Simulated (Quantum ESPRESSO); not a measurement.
# GaN (P1) in Quantum ESPRESSO: convergence with k mesh

Aim: find how far k mesh must go before the results for GaN settle, at PBE. This setting moves, with any that are tied to it; all else stays.

Everything below comes from runs of Quantum ESPRESSO 7.5. Logs are shortened: lines on timing, memory, paths and dates and some standing lists are left out, and cuts for length are marked.

**1. The cell of the first run**

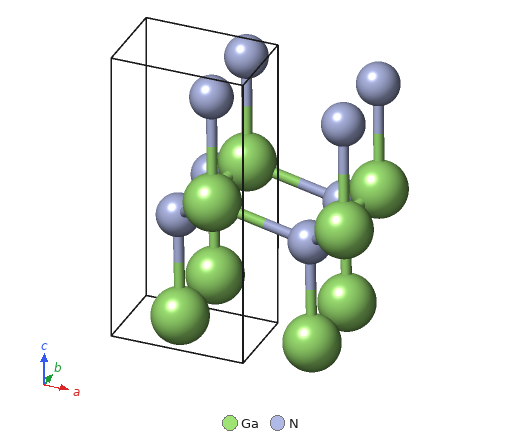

The structure, seen slightly off an axis (gallium green, nitrogen light blue).

The cell isn't the ideal one: atoms moved at random, drawn with an rms of 0.05 Å.

**2. With k mesh 1 × 1 × 1**

pw.in

```
&CONTROL
  calculation = 'scf'
  prefix = 'pwscf'
  outdir = './tmp'
  pseudo_dir = './pseudo'
  tprnfor = .true.
  tstress = .true.
  disk_io = 'nowf'
/
&SYSTEM
  ibrav = 0
  nat = 4
  ntyp = 2
  ecutwfc = 40
  ecutrho = 240
  nbnd = 26
  occupations = 'smearing'
  smearing = 'fd'
  degauss = 0.00999582
/
&ELECTRONS
  conv_thr = 8d-10
  electron_maxstep = 120
  mixing_beta = 0.5
/
ATOMIC_SPECIES
Ga    69.7230 Ga.GGA_PBE-JTH.UPF
N     14.0070 N.GGA_PBE-JTH.UPF
CELL_PARAMETERS angstrom
   3.1800000000    0.0000000000    0.0000000000
  -1.5900000000    2.7539607840    0.0000000000
   0.0000000000    0.0000000000    5.1660000000
ATOMIC_POSITIONS crystal
Ga     0.6779320000    0.3377420000    0.4989470000
Ga     0.3459920000    0.6697240000    0.0105920000
N      0.6702470000    0.3425430000    0.8761860000
N      0.3341970000    0.6529300000    0.3742130000
K_POINTS automatic
1 1 1 0 0 0
```

Potentials or basis: JTH 2.0 PBE.

The run is started by

```bash
$ OMP_NUM_THREADS=1 pw.x -in pw.in > pw.out
```

pw.out:

```text
This program is part of the open-source Quantum ESPRESSO suite
     for quantum simulation of materials; please cite
         "P. Giannozzi et al., J. Phys.:Condens. Matter 21 395502 (2009);
         "P. Giannozzi et al., J. Phys.:Condens. Matter 29 465901 (2017);
         "P. Giannozzi et al., J. Chem. Phys. 152 154105 (2020);
     in publications or presentations arising from this work. More details at

     file Ga.GGA_PBE-JTH.UPF: wavefunction(s)  0S 4P 0P 3D 0D renormalized
     file N.GGA_PBE-JTH.UPF: wavefunction(s)  0S 0P renormalized

     G-vector sticks info
     --------------------
     sticks:   dense  smooth     PW     G-vecs:    dense   smooth      PW
     Sum         595     397     97                19123    10407    1303

     Using Slab Decomposition

     bravais-lattice index     =            0
     lattice parameter (alat)  =       6.0093  a.u.
     unit-cell volume          =     305.3064 (a.u.)^3
     number of atoms/cell      =            4
     number of atomic types    =            2
     number of electrons       =        36.00
     number of Kohn-Sham states=           26
     kinetic-energy cutoff     =      40.0000  Ry
     charge density cutoff     =     240.0000  Ry
     scf convergence threshold =      8.0E-10
     mixing beta               =       0.5000
     number of iterations used =            8  plain     mixing
     Exchange-correlation= SLA PW PBX PBC
                           (   1   4   3   4   0   0   0)

     celldm(1)=   6.009329  celldm(2)=   0.000000  celldm(3)=   0.000000
     celldm(4)=   0.000000  celldm(5)=   0.000000  celldm(6)=   0.000000

     crystal axes: (cart. coord. in units of alat)
               a(1) = (   1.000000   0.000000   0.000000 )
               a(2) = (  -0.500000   0.866025   0.000000 )
               a(3) = (   0.000000   0.000000   1.624528 )

     reciprocal axes: (cart. coord. in units 2 pi/alat)
               b(1) = (  1.000000  0.577350 -0.000000 )
               b(2) = (  0.000000  1.154701  0.000000 )
               b(3) = (  0.000000 -0.000000  0.615563 )

     PseudoPot. # 1 for Ga read from file:
     Ga.GGA_PBE-JTH.UPF
     Pseudo is Projector augmented-wave + core cor, Zval = 13.0
     Generated using ATOMPAW code
     Shape of augmentation charge: BESSEL
     Using radial grid of 1052 points,  6 beta functions with:
                l(1) =   0
                l(2) =   0
                l(3) =   1
                l(4) =   1
                l(5) =   2
                l(6) =   2
     Q(r) pseudized with 0 coefficients

     PseudoPot. # 2 for N  read from file:
     N.GGA_PBE-JTH.UPF
     Pseudo is Projector augmented-wave + core cor, Zval =  5.0
     Generated using ATOMPAW code
     Shape of augmentation charge: SINC**2
     Using radial grid of  933 points,  4 beta functions with:
                l(1) =   0
                l(2) =   0
                l(3) =   1
                l(4) =   1
     Q(r) pseudized with 0 coefficients

     atomic species   valence    mass     pseudopotential
     Ga               13.00    69.72300     Ga( 1.00)
     N                 5.00    14.00700     N ( 1.00)

     No symmetry found

   Cartesian axes

     site n.     atom                  positions (alat units)
         1        Ga     tau(   1) = (   0.5090610   0.2924932   0.8105535  )
         2        Ga     tau(   2) = (   0.0111300   0.5799980   0.0172070  )
         3        N      tau(   3) = (   0.4989755   0.2966509   1.4233890  )
         4        N      tau(   4) = (   0.0077320   0.5654540   0.6079196  )

     number of k points=     1  Fermi-Dirac smearing, width (Ry)=  0.0100
                       cart. coord. in units 2pi/alat
        k(    1) = (   0.0000000   0.0000000   0.0000000), wk =   2.0000000

     Dense  grid:    19123 G-vectors     FFT dimensions: (  30,  30,  50)

     Smooth grid:    10407 G-vectors     FFT dimensions: (  25,  25,  40)

     Check: negative core charge=   -0.000018

     Initial potential from superposition of free atoms

     starting charge      35.9941, renormalised to      36.0000
     Starting wfcs are   52 randomized atomic wfcs

     Self-consistent Calculation

     iteration #  1     ecut=    40.00 Ry     beta= 0.50
     Davidson diagonalization with overlap
     ethr =  1.00E-02,  avg # of iterations =  2.0

     total energy              =    -610.51338234 Ry
     estimated scf accuracy    <       2.29124875 Ry

     iteration #  2     ecut=    40.00 Ry     beta= 0.50
     Davidson diagonalization with overlap
     ethr =  6.36E-03,  avg # of iterations =  2.0

     total energy              =    -611.12252636 Ry
     estimated scf accuracy    <       0.23466445 Ry

     iteration #  3     ecut=    40.00 Ry     beta= 0.50
     Davidson diagonalization with overlap
     ethr =  6.52E-04,  avg # of iterations =  2.0

     total energy              =    -611.16505461 Ry
     estimated scf accuracy    <       0.03437859 Ry

     iteration #  4     ecut=    40.00 Ry     beta= 0.50
     Davidson diagonalization with overlap
     ethr =  9.55E-05,  avg # of iterations =  2.0

     total energy              =    -611.17026861 Ry
     estimated scf accuracy    <       0.01276470 Ry

     iteration #  5     ecut=    40.00 Ry     beta= 0.50
     Davidson diagonalization with overlap
     ethr =  3.55E-05,  avg # of iterations =  2.0

     total energy              =    -611.17129174 Ry
     estimated scf accuracy    <       0.00037363 Ry

     iteration #  6     ecut=    40.00 Ry     beta= 0.50
     Davidson diagonalization with overlap
     ethr =  1.04E-06,  avg # of iterations =  3.0

     total energy              =    -611.17136779 Ry
     estimated scf accuracy    <       0.00002904 Ry

     iteration #  7     ecut=    40.00 Ry     beta= 0.50
     Davidson diagonalization with overlap
     ethr =  8.07E-08,  avg # of iterations =  3.0

     total energy              =    -611.17137865 Ry
     estimated scf accuracy    <       0.00000444 Ry

     iteration #  8     ecut=    40.00 Ry     beta= 0.50
     Davidson diagonalization with overlap
     ethr =  1.23E-08,  avg # of iterations =  2.0

     total energy              =    -611.17137993 Ry
     estimated scf accuracy    <       0.00000029 Ry

     iteration #  9     ecut=    40.00 Ry     beta= 0.50
     Davidson diagonalization with overlap
     ethr =  8.03E-10,  avg # of iterations =  4.0

     total energy              =    -611.17138006 Ry
     estimated scf accuracy    <       0.00000002 Ry

     iteration # 10     ecut=    40.00 Ry     beta= 0.50
     Davidson diagonalization with overlap
     ethr =  5.86E-11,  avg # of iterations =  2.0

     total energy              =    -611.17138006 Ry
     estimated scf accuracy    <          3.1E-09 Ry

     iteration # 11     ecut=    40.00 Ry     beta= 0.50
     Davidson diagonalization with overlap
     ethr =  8.68E-12,  avg # of iterations =  3.0

     End of self-consistent calculation

          k = 0.0000 0.0000 0.0000 (  1303 PWs)   bands (ev):

    -4.2978  -3.7678  -3.0152  -2.9739  -2.9721  -2.8364  -2.8313  -2.7907
    -2.7790  -2.6426  -2.6228  -0.4526   4.1150  11.0414  11.2948  12.2202
    12.5124  12.5851  13.6535  15.6093  20.6551  20.7075  21.2174  21.8024
    22.5844  23.1668

     the Fermi energy is    13.1544 ev

!    total energy              =    -611.17138006 Ry
     total all-electron energy =      -611.171380 Ry
     estimated scf accuracy    <          3.6E-10 Ry
     smearing contrib. (-TS)   =      -0.00505619 Ry
     internal energy E=F+TS    =    -611.16632387 Ry

     The total energy is F=E-TS. E is the sum of the following terms:
     one-electron contribution =    -181.85727900 Ry
     hartree contribution      =      94.77544421 Ry
     xc contribution           =     -48.40364051 Ry
     ewald contribution        =    -233.86624212 Ry
     one-center paw contrib.   =    -241.81460646 Ry

     convergence has been achieved in  11 iterations

     Forces acting on atoms (cartesian axes, Ry/au):

     atom    1 type  1   force =    -0.00359982   -0.00767860    0.09342861
     atom    2 type  1   force =    -0.00921078    0.00211658    0.03144009
     atom    3 type  2   force =     0.00958924   -0.00348618   -0.06511154
     atom    4 type  2   force =     0.00322137    0.00904820   -0.05975716

     Total force =     0.133736     Total SCF correction =     0.000059

     Computing stress (Cartesian axis) and pressure

          total   stress  (Ry/bohr**3)                   (kbar)     P=      338.27
   0.00298721  -0.00005777  -0.00003514          439.43       -8.50       -5.17
  -0.00005777   0.00278299  -0.00002379           -8.50      409.39       -3.50
  -0.00003514  -0.00002379   0.00112841           -5.17       -3.50      166.00

=------------------------------------------------------------------------------=
   JOB DONE.
=------------------------------------------------------------------------------=
```

It took 6.6 s on 1 thread of Intel Xeon 6975P-C (Granite Rapids), shared host; peak memory 0.11 GiB.

Results:

```yaml
Free_energy: -8315.4102 eV
Largest_force: 2.412 eV/Å
Band_gap_on_the_k_mesh: 1.07 eV, direct
```

**3. With k mesh 2 × 2 × 1**

pw.in: that of step 2 with these lines changed.

```diff
@@ -38,2 +38,2 @@
 K_POINTS automatic
-1 1 1 0 0 0
+2 2 1 0 0 0
```

Potentials or basis: JTH 2.0 PBE.

The run is started by

```bash
$ OMP_NUM_THREADS=1 pw.x -in pw.in > pw.out
```

Wall time 6.7 s (1 thread of Intel Xeon 6975P-C (Granite Rapids), shared host); peak memory 0.11 GiB.

What came out:

- Free energy: -8331.0391 eV
- Largest force: 1.457 eV/Å
- Band gap on the k mesh: 1.74 eV, direct

**4. With k mesh 4 × 4 × 2**

pw.in: that of step 3 with these lines changed.

```diff
@@ -38,2 +38,2 @@
 K_POINTS automatic
-2 2 1 0 0 0
+4 4 2 0 0 0
```

The run is started by

```bash
$ OMP_NUM_THREADS=1 pw.x -in pw.in > pw.out
```

It took 11 s on 1 thread of Intel Xeon 6975P-C (Granite Rapids), shared host; peak memory 0.12 GiB.

Results:

* Free energy: -8332.1789 eV
* Largest force: 1.519 eV/Å
* Band gap on the k mesh: 1.83 eV, direct

**5. With k mesh 5 × 5 × 2**

pw.in: that of step 4 with these lines changed.

```diff
@@ -38,2 +38,2 @@
 K_POINTS automatic
-4 4 2 0 0 0
+5 5 2 0 0 0
```

The run is started by

```bash
$ OMP_NUM_THREADS=1 pw.x -in pw.in > pw.out
```

Wall time 12 s (1 thread of Intel Xeon 6975P-C (Granite Rapids), shared host); peak memory 0.12 GiB.

Results:

| Quantity | Value |
| --- | --- |
| Free energy | -8332.2292 eV |
| Largest force | 1.522 eV/Å |
| Band gap on the k mesh | 1.84 eV, direct |

**6. With k mesh 6 × 6 × 3**

pw.in: that of step 5 with these lines changed.

```diff
@@ -38,2 +38,2 @@
 K_POINTS automatic
-5 5 2 0 0 0
+6 6 3 0 0 0
```

Potentials or basis: JTH 2.0 PBE.

The run is started by

```bash
$ OMP_NUM_THREADS=1 pw.x -in pw.in > pw.out
```

Run time: 18 s. Hardware: 1 thread of Intel Xeon 6975P-C (Granite Rapids), shared host; peak memory 0.14 GiB.

The run converged. Its results:

* Free energy: -8332.2392 eV
* Largest force: 1.519 eV/Å
* Band gap on the k mesh: 1.84 eV, direct

**7. With k mesh 7 × 7 × 4**

pw.in: that of step 6 with these lines changed.

```diff
@@ -38,2 +38,2 @@
 K_POINTS automatic
-6 6 3 0 0 0
+7 7 4 0 0 0
```

The run is started by

```bash
$ OMP_NUM_THREADS=1 pw.x -in pw.in > pw.out
```

It took 28 s on 1 thread of Intel Xeon 6975P-C (Granite Rapids), shared host; peak memory 0.16 GiB.

It converged, with:

```yaml
Free_energy: -8332.2445 eV
Largest_force: 1.520 eV/Å
Band_gap_on_the_k_mesh: 1.84 eV, direct
```

**8. With k mesh 8 × 8 × 4**

pw.in: that of step 7 with these lines changed.

```diff
@@ -38,2 +38,2 @@
 K_POINTS automatic
-7 7 4 0 0 0
+8 8 4 0 0 0
```

The run is started by

```bash
$ OMP_NUM_THREADS=1 pw.x -in pw.in > pw.out
```

Wall time 35 s (1 thread of Intel Xeon 6975P-C (Granite Rapids), shared host); peak memory 0.18 GiB.

The run converged. Its results:

- Free energy: -8332.2457 eV
- Largest force: 1.520 eV/Å
- Band gap on the k mesh: 1.84 eV, direct

**9. With k mesh 10 × 10 × 5**

pw.in: that of step 8 with these lines changed.

```diff
@@ -38,2 +38,2 @@
 K_POINTS automatic
-8 8 4 0 0 0
+10 10 5 0 0 0
```

Potentials or basis: JTH 2.0 PBE.

The run is started by

```bash
$ OMP_NUM_THREADS=1 pw.x -in pw.in > pw.out
```

Wall time 61 s (1 thread of Intel Xeon 6975P-C (Granite Rapids), shared host); peak memory 0.24 GiB.

The run converged. Its results:

```yaml
Free_energy: -8332.2461 eV
Largest_force: 1.520 eV/Å
Band_gap_on_the_k_mesh: 1.84 eV, direct
```

**10. With k mesh 11 × 11 × 6**

pw.in: that of step 9 with these lines changed.

```diff
@@ -38,2 +38,2 @@
 K_POINTS automatic
-10 10 5 0 0 0
+11 11 6 0 0 0
```

The run is started by

```bash
$ OMP_NUM_THREADS=1 pw.x -in pw.in > pw.out
```

It took 86 s on 1 thread of Intel Xeon 6975P-C (Granite Rapids), shared host; peak memory 0.3 GiB.

Results (log left out):

```
Free energy            : -8332.2459 eV
Largest force          : 1.520 eV/Å
Band gap on the k mesh : 1.84 eV, direct
```

**11. Summary**

```
     k mesh  energy less the tightest run, at zero smearing (meV/atom)  largest force (eV/Å)  gap on the mesh (eV)  SCF cycles  CPU time (s)  peak memory (GiB)
  1 × 1 × 1                                                    4217.52                 2.412                 1.068          11           6.6               0.11
  2 × 2 × 1                                                     301.97                 1.457                 1.742          10           6.7               0.11
  4 × 4 × 2                                                      16.79                 1.519                 1.832          10            11               0.12
  5 × 5 × 2                                                       4.20                 1.522                 1.839          10            12               0.12
  6 × 6 × 3                                                       1.70                 1.519                 1.840          10            18               0.14
  7 × 7 × 4                                                       0.37                 1.520                 1.841          10            28               0.16
  8 × 8 × 4                                                       0.06                 1.520                 1.841          10            35               0.18
10 × 10 × 5                                                      -0.04                 1.520                 1.842          10            61               0.24
11 × 11 × 6                                                       0.00                 1.520                 1.842          10            86                0.3
```

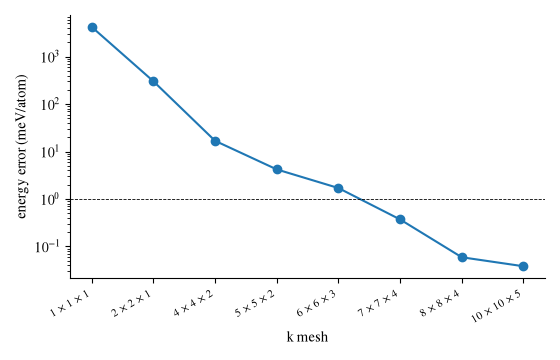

Size of the energy error against the tightest run, which is left out; errors under 0.01 meV/atom are drawn at 0.01, and the dashed line marks 1 meV/atom.

Against the tightest run, the energy stays within 1 meV/atom from 7 × 7 × 4 on; the largest force stays within 0.005 eV/Å from 4 × 4 × 2 on; the gap on the mesh stays within 0.01 eV from 4 × 4 × 2 on. Meshes of other sizes hit other points, so gaps and Fermi surfaces needn't settle smoothly. The tightest run that finished is the yardstick and may itself not be fully converged.

Caveats: the cutoff is low for these files, which shifts pressure and relaxed volume.
